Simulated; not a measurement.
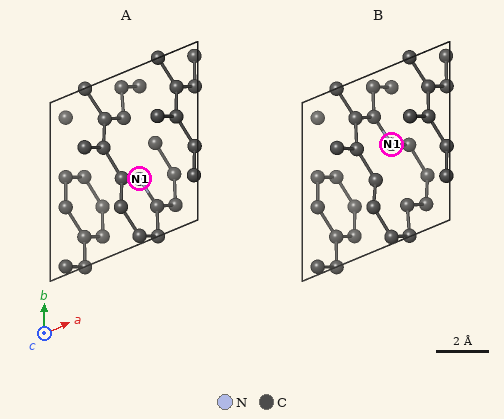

The two relaxed end points of a path for a defect cell of composition C30N (31 atoms in the cell). The picture is a ball-and-stick view of the reduced simulation cell (origin moved), seen along the c axis. The moving atom is ringed, with any periodic copies. Lengths and directions refer to the drawn axes. Bonds to atoms that aren't drawn are left out.

The calculation used DFT PBE+D3(BJ), scalar-relativistic, plane waves, PAW.

Run with plane-wave cutoff 420 eV; k-point mesh 4 × 4 × 4; Gaussian smearing 0.1 eV; 5 movable images; climbing image.

### What barrier does the band find between them, and by what path?

The barrier is about 4.39 eV in both directions, with image 3 at the top; the ends have the same energy. The N atom travels furthest, 1.66 Å from end to end, along [0 1 −1], on a straight line. At the highest image its nearest neighbour (C) is 1.82 Å away, against 1.34 Å at the start, and the surrounding atoms stand up to 0.21 Å off the mean of their end positions. Breaking: 2 C–N (1.34 → 2.54 Å). Forming: 2 C–N (2.54 → 1.34 Å). The band converged in 7 iterations. The largest component of the band force went from 4.2 to 0.023 eV/Å. The climbing image converged on the top of the path. Its curvatures weren't checked.

Energies of the converged images:

```csv
image,path (Å),E (eV)
0,0.00,0.000
1,0.38,0.617
2,0.75,2.996
3,1.13,4.391
4,1.51,2.996
5,1.88,0.617
6,2.26,0.000
```

The geometry at the top of the path:

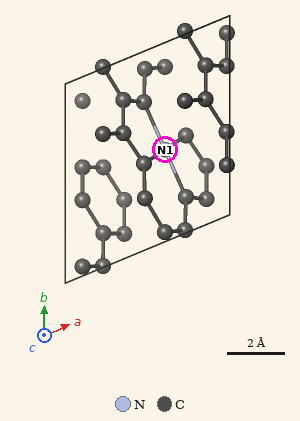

Limits of the set-up: the cell has an odd number of electrons but was run without spin polarisation; the periodic images lie only 7.1 Å apart, so the values are limited by the cell's size.

The run took 38 min on 4 threads of Arm Neoverse V1 (shared host), peak memory 4.7 GiB.
